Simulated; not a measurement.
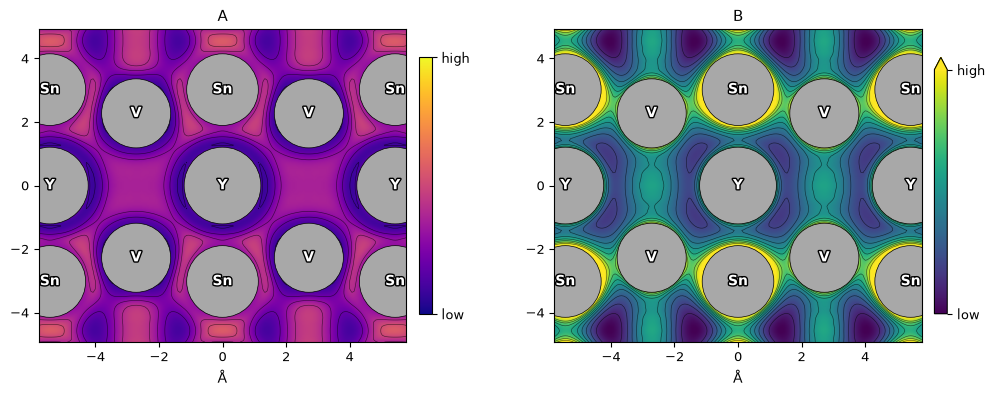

YV$_{6}$Sn$_{6}$: 2 fields on the (010) plane of the conventional cell, with unlabelled colour scales. Grey discs cover the atomic cores.

Space group P6/mmm; a cell that goes back to a database of computed crystals (as listed there, or changed since), not necessarily the ambient phase; computed without spin polarisation.

These are results of DFT PBEsol, scalar-relativistic, plane waves, PAW, not measurements.

### Match the panels to the quantities (electron localisation function and valence pseudo-density).

Panel A: electron localisation function. Panel B: valence pseudo-density. From the grid: Y–Sn (3.02 Å): ρ at the midpoint is about 0.18 e/Å³; the ELF is about 0.20 at the midpoint (no localised pair shows between them).

Run time: the PBEsol single point behind this (13 atoms in its input) took 82 s of wall time on 4 threads of Arm Neoverse V2, with a peak memory of 2 GiB. The host was shared, and the program was a development build.
